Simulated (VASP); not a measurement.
**Geometry relaxation of TaP (part 1 of 2)**

TaP (4 atoms in the cell), computed with Kohn-Sham DFT of a periodic cell, AM05, VASP PAW PBE potentials, recommended, no spin polarisation (VASP 6.6.1).

The structure derives from a Materials Project entry.

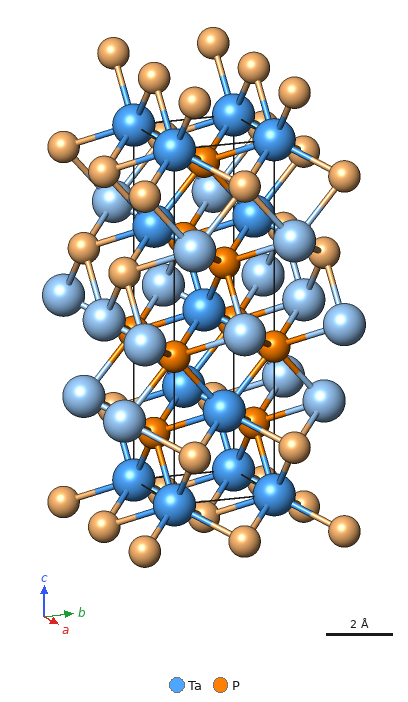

Fig. 1: The structure as given in the input (ball-and-stick view of the cell 2 times as large as that of the calculation, set on its symmetry axes, seen slightly off an axis; neighbours outside the cell are drawn fainter). Near neighbours in the crystal (not all of them lie inside the picture): Ta has 6 P at 2.51 to 2.52 Å; P has 6 Ta at 2.51 to 2.52 Å.

## INCAR
```
SYSTEM = TaP
PREC = Accurate ; ENCUT = 600
EDIFF = 1E-7 ; ISMEAR = 1
SIGMA = 0.1 ; LREAL = .False.
LASPH = .True. ; NELM = 80
ALGO = Normal ; ISIF = 3
LWAVE = .False. ; LCHARG = .False.
GGA = AM ; IBRION = 2
NSW = 90 ; EDIFFG = -0.005
KPAR = 2
```

## KPOINTS
```
regular mesh
0
Gamma
  16 16 16
  0 0 0
```

## POSCAR
```
TaP                                     
1.0
   -1.6529301648      1.6529301648      5.6225139612
    1.6529301648     -1.6529301648      5.6225139612
    1.6529301648      1.6529301648     -5.6225139612
  Ta              P             
     2     2
Direct
     0.7492737515553982    0.2492737515553982    0.5000000000000000
     0.9992737515553982    0.9992737515553982    1.0000000000000000
     0.1667282384445998    0.6667282384445998    0.5000000000000000
     0.4167282384445998    0.4167282384445998    0.0000000000000000
```

Launch command:
```bash
cat potpaw_PBE.64/Ta_pv/POTCAR potpaw_PBE.64/P/POTCAR > POTCAR
mpirun -np 2 vasp_std > vasp.out
```

## OSZICAR
```
N       E                     dE             d eps       ncg     rms          rms(c)
DAV:   1     0.256006865489E+03    0.25601E+03   -0.18378E+04 13960   0.175E+03
DAV:   2    -0.294113041138E+02   -0.28542E+03   -0.27665E+03 16284   0.430E+02
DAV:   3    -0.415319652716E+02   -0.12121E+02   -0.11683E+02 18124   0.738E+01
DAV:   4    -0.417597763178E+02   -0.22781E+00   -0.22559E+00 17108   0.949E+00
DAV:   5    -0.417652259739E+02   -0.54497E-02   -0.54437E-02 17116   0.134E+00    0.265E+01
DAV:   6    -0.399739428796E+02    0.17913E+01   -0.61843E+00 17040   0.161E+01    0.121E+01
DAV:   7    -0.398471940208E+02    0.12675E+00   -0.58855E-01 19092   0.530E+00    0.325E+00
DAV:   8    -0.398274365392E+02    0.19757E-01   -0.54504E-02 17336   0.125E+00    0.302E-01
DAV:   9    -0.398271602636E+02    0.27628E-03   -0.33386E-03 17104   0.337E-01    0.128E-01
DAV:  10    -0.398271337230E+02    0.26541E-04   -0.32741E-04 16380   0.171E-01    0.219E-02
DAV:  11    -0.398271298128E+02    0.39102E-05   -0.38076E-05 17632   0.344E-02    0.169E-02
DAV:  12    -0.398271276940E+02    0.21188E-05   -0.83635E-06 17752   0.224E-02    0.220E-03
DAV:  13    -0.398271275762E+02    0.11783E-06   -0.20539E-07 12772   0.349E-03    0.822E-04
DAV:  14    -0.398271275696E+02    0.65943E-08   -0.15399E-08 10480   0.103E-03
   1 F= -.39827128E+02 E0= -.39827158E+02  d E =-.398271E+02
       N       E                     dE             d eps       ncg     rms          rms(c)
DAV:   1    -0.398271579584E+02   -0.30382E-04   -0.37729E-03 14392   0.571E-01    0.617E-02
DAV:   2    -0.398271382425E+02    0.19716E-04   -0.24416E-04 15952   0.139E-01    0.253E-02
DAV:   3    -0.398271289716E+02    0.92708E-05   -0.28367E-05 16608   0.452E-02    0.570E-03
DAV:   4    -0.398271287141E+02    0.25747E-06   -0.19712E-06 17220   0.904E-03    0.300E-03
DAV:   5    -0.398271288185E+02   -0.10432E-06   -0.23534E-07 12284   0.410E-03    0.214E-03
DAV:   6    -0.398271289850E+02   -0.16649E-06   -0.39516E-08  9792   0.168E-03    0.205E-04
DAV:   7    -0.398271289847E+02    0.28149E-09   -0.78911E-09  9084   0.697E-04
   2 F= -.39827129E+02 E0= -.39827159E+02  d E =-.141510E-05
       N       E                     dE             d eps       ncg     rms          rms(c)
DAV:   1    -0.398271425427E+02   -0.13558E-04   -0.83091E-04 14196   0.268E-01    0.289E-02
DAV:   2    -0.398271380248E+02    0.45178E-05   -0.53821E-05 15500   0.651E-02    0.119E-02
DAV:   3    -0.398271357941E+02    0.22308E-05   -0.62226E-06 16576   0.212E-02    0.268E-03
DAV:   4    -0.398271356556E+02    0.13848E-06   -0.43213E-07 16480   0.424E-03    0.139E-03
DAV:   5    -0.398271355710E+02    0.84616E-07   -0.51019E-08  9456   0.193E-03
   3 F= -.39827136E+02 E0= -.39827166E+02  d E =-.800140E-05
```

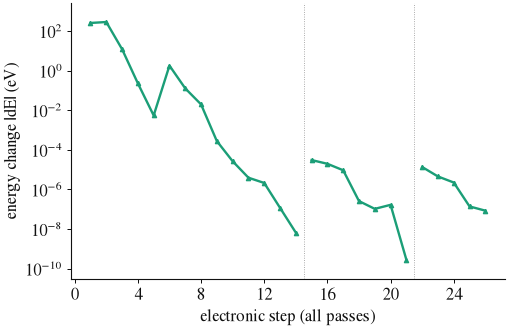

Fig. 2: Convergence of the self-consistent field: energy change |dE| against the electronic step. Each stretch between dotted lines is the SCF of one geometry step of a relaxation. The 3 ionic steps take 5 to 14 electronic steps each. The density is held fixed in the first few steps, and dE rises again when its update begins.

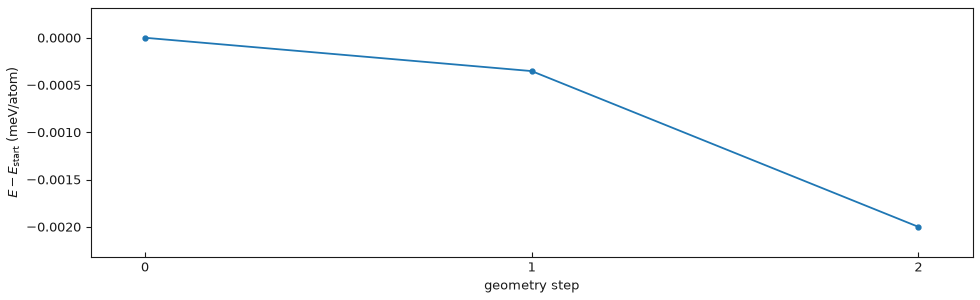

Fig. 3: Progress of the relaxation, step by step (steps are counted from 0). The atoms keep their places (all moves are under 0.005 Å). The cell doesn't change. The space group stays I4_1md (No. 109). The energy falls by next to nothing (0.0 meV per atom) in 2 geometry steps. Largest force component: 0.0098 eV/Å at the start, 0.0019 eV/Å at the end. (Atoms are counted from 1 in the order of the input.)

## Parts of OUTCAR
```
SYSTEM = TaP
   PREC = Accurate
   ENCUT = 600
   EDIFF = 1E-7
   ISMEAR = 1
   LREAL = .False.
   LASPH = .True.
   NELM = 80
   ISIF = 3
   GGA = AM
   IBRION = 2
   NSW = 90
   EDIFFG = -0.005

 ion  position               nearest neighbor table
   1  0.749  0.249  0.500-   4 2.51   4 2.51   3 2.52   3 2.52   3 2.52   3 2.52   2 3.26   2 3.26
                             2 3.26   2 3.26
   2  0.999  0.999  0.000-   3 2.51   3 2.51   4 2.52   4 2.52   4 2.52   4 2.52   1 3.26   1 3.26
                             1 3.26   1 3.26
   3  0.167  0.667  0.500-   2 2.51   2 2.51   1 2.52   1 2.52   1 2.52   1 2.52
   4  0.417  0.417  0.000-   1 2.51   1 2.51   2 2.52   2 2.52   2 2.52   2 2.52

  LATTYP: Found a body centered tetragonal cell.
 ALAT       =     3.3058603296
 C/A-ratio  =     3.4015435624

  Lattice vectors:

 A1 = (  -1.6529301648,   1.6529301648,   5.6225139612)
 A2 = (   1.6529301648,  -1.6529301648,   5.6225139612)
 A3 = (   1.6529301648,   1.6529301648,  -5.6225139612)

Analysis of symmetry for initial positions (statically):
=====================================================================
 Subroutine PRICEL returns:
 Original cell was already a primitive cell.

 Routine SETGRP: Setting up the symmetry group for a
 body centered tetragonal supercell.

 Subroutine GETGRP returns: Found  8 space group operations
 (whereof  4 operations were pure point group operations)
 out of a pool of 16 trial point group operations.

The static configuration has the point symmetry C_2v.
 The point group associated with its full space group is C_4v.

Analysis of symmetry for dynamics (positions and initial velocities):
=====================================================================
 Subroutine PRICEL returns:
 Original cell was already a primitive cell.

 Routine SETGRP: Setting up the symmetry group for a
 body centered tetragonal supercell.

 Subroutine GETGRP returns: Found  8 space group operations
 (whereof  4 operations were pure point group operations)
 out of a pool of 16 trial point group operations.

The dynamic configuration has the point symmetry C_2v.
 The point group associated with its full space group is C_4v.

 Subroutine INISYM returns: Found  8 space group operations
 (whereof  4 operations are pure point group operations),
 and found     1 'primitive' translations

----------------------------------------------------------------------------------------

                                     Primitive cell

  volume of cell :      61.4468

  direct lattice vectors                    reciprocal lattice vectors
    -1.652930165  1.652930165  5.622513961     0.000000000  0.302493118  0.088928192
     1.652930165 -1.652930165  5.622513961     0.302493118  0.000000000  0.088928192
     1.652930165  1.652930165 -5.622513961     0.302493118  0.302493118  0.000000000

  length of vectors
     6.089090203  6.089090203  6.089090203     0.315294006  0.315294006  0.427789871

  position of ions in fractional coordinates (direct lattice)
     0.749273752  0.249273752  0.500000000
     0.999273752  0.999273752  0.000000000
     0.166728238  0.666728238  0.500000000
     0.416728238  0.416728238  0.000000000

  ion indices of the primitive-cell ions
   primitive index   ion index
                 1           1
                 2           2
                 3           3
                 4           4

----------------------------------------------------------------------------------------

 KPOINTS: regular mesh

Automatic generation of k-mesh.
 Grid dimensions read from file:
 generate k-points for:   16   16   16

 Generating k-lattice:

  Cartesian coordinates                     Fractional coordinates (reciprocal lattice)
     0.000000000  0.018905820  0.005558012     0.062500000  0.000000000 -0.000000000
     0.018905820  0.000000000  0.005558012     0.000000000  0.062500000 -0.000000000
     0.018905820  0.018905820  0.000000000     0.000000000  0.000000000  0.062500000

  Length of vectors
     0.019705875  0.019705875  0.026736867

  Shift w.r.t. Gamma in fractional coordinates (k-lattice)
     0.000000000  0.000000000  0.000000000

 Subroutine IBZKPT returns following result:
 ===========================================

 Found    349 irreducible k-points:

 Following reciprocal coordinates:
            Coordinates               Weight
  0.000000  0.000000  0.000000      1.000000
  0.062500  0.000000 -0.000000      8.000000
  0.125000  0.000000 -0.000000      8.000000
  0.187500  0.000000 -0.000000      8.000000
  0.250000  0.000000 -0.000000      8.000000
  0.312500  0.000000  0.000000      8.000000
  0.375000  0.000000 -0.000000      8.000000
  0.437500  0.000000  0.000000      8.000000
  0.500000  0.000000 -0.000000      4.000000
  0.062500  0.062500 -0.000000      8.000000
  0.125000  0.062500 -0.000000     16.000000
  0.187500  0.062500 -0.000000     16.000000
  0.250000  0.062500  0.000000     16.000000
  0.312500  0.062500 -0.000000     16.000000
  0.375000  0.062500 -0.000000     16.000000
  0.437500  0.062500 -0.000000     16.000000
  0.500000  0.062500 -0.000000     16.000000
 -0.437500  0.062500  0.000000     16.000000
 -0.375000  0.062500  0.000000     16.000000
 -0.312500  0.062500  0.000000     16.000000
 -0.250000  0.062500  0.000000     16.000000
 -0.187500  0.062500  0.000000     16.000000
 -0.125000  0.062500  0.000000     16.000000
 -0.062500  0.062500  0.000000      4.000000
 [... further k-points ...]
   k-points           NKPTS =    349   k-points in BZ     NKDIM =    349   number of bands    NBANDS=     20
   number of dos      NEDOS =    301   number of ions     NIONS =      4
   total plane-waves  NPLWV = 125000
   dimension x,y,z NGX =    50 NGY =   50 NGZ =   50
   dimension x,y,z NGXF=   100 NGYF=  100 NGZF=  100
   ions per type =               2   2
   NGX,Y,Z   is equivalent  to a cutoff of  13.65, 13.65, 13.65 a.u.
   NGXF,Y,Z  is equivalent  to a cutoff of  27.30, 27.30, 27.30 a.u.
 SYSTEM =  TaP
   PREC   = accura    normal or accurate (medium, high low for compatibility)
   ISTART =      0    job   : 0-new  1-cont  2-samecut
   ICHARG =      2    charge: 1-file 2-atom 10-const
   ISPIN  =      1    spin polarized calculation?
   LNONCOLLINEAR =      F non collinear calculations
   LSORBIT =      F    spin-orbit coupling
   LASPH  =      T    aspherical Exc in radial PAW
   ENCUT  =  600.0 eV  44.10 Ry    6.64 a.u.  12.16 12.16 12.16*2*pi/ulx,y,z
   NELM   =     80;   NELMIN=  2; NELMDL= -5     # of ELM steps
   EDIFF  = 0.1E-06   stopping-criterion for ELM
   LREAL  =      F    real-space projection
   EDIFFG = -.5E-02   stopping-criterion for IOM
   NSW    =     90    number of steps for IOM
   IBRION =      2    ionic relax: 0-MD 1-quasi-New 2-CG
   NFREE  =      1    steps in history (QN), initial steepest desc. (CG)
   ISIF   =      3    stress and relaxation
   ISYM   =      2    0-nonsym 1-usesym 2-fastsym
   POTIM  = 0.5000    time-step for ionic-motion
   TEBEG  =    0.0;   TEEND  =   0.0 temperature during run
   PSTRESS=    0.0 pullay stress
   NELECT =      32.0000    total number of electrons
   NUPDOWN=      -1.0000    fix difference up-down
   EMIN   =  10.00;   EMAX   =-10.00  energy-range for DOS
   EFERMI =   0.00;   METHOD = LEGACY
   ISMEAR =     1;   SIGMA  =   0.10  broadening in eV -4-tet -1-fermi 0-gaus
   EFERMI_NEDOS =   21; number of points for ismear=-14 and -15
   IALGO  =     38    algorithm
   IMIX   =      4    mixing-type and parameters
     AMIX     =   0.40;   BMIX     =  1.00
     AMIX_MAG =   1.60;   BMIX_MAG =  1.00
  volume/ion in A,a.u.               =      15.36       103.67
  Fermi-wavevector in a.u.,A,eV,Ry     =   1.317119  2.488994 23.603416  1.734802
  Thomas-Fermi vector in A             =   2.447183
   LORBIT       =      0    0 simple, 1 ext, 2 COOP (PROOUT), +10 PAW based schemes
   GGA     = AM    functional components
   LHFCALC =     F    Hartree Fock is set to
   AEXX    =    0.0000 exact exchange contribution
   IVDW    =     0    specifies the selected vdW correction
   LEPSILON=     F    determine dielectric tensor
   LRPA    =     F    only Hartree local field effects (RPA)
 conjugate gradient relaxation of ions
 non-spin polarized calculation
 Methfessel and Paxton  Order N= 1 SIGMA  =   0.10
  energy-cutoff  :      600.00
  volume of cell :       61.45
 maximum number of plane-waves:      2083
 NGX is ok and might be reduce to    50
   NGX = 25   NGY = 25   NGZ = 25

--------------------------------------- Ionic step        1  -------------------------------------------

 number of electron      32.0000000 magnetization

 Free energy of the ion-electron system (eV)
  ---------------------------------------------------
  ext. energy  EPLUGINS =         0.00000000
  ---------------------------------------------------
  free energy    TOTEN  =       -39.82712757 eV

  energy without entropy =      -39.82721921  energy(sigma->0) =      -39.82715812

------------------------ aborting loop because EDIFF is reached ----------------------------------------
```

The AM05 cell relaxation behind this (4 atoms in its input) took 12 min of wall time on 2 MPI ranks of Intel Xeon 6975P-C (Granite Rapids). The host was shared with other jobs, which can slow a run.
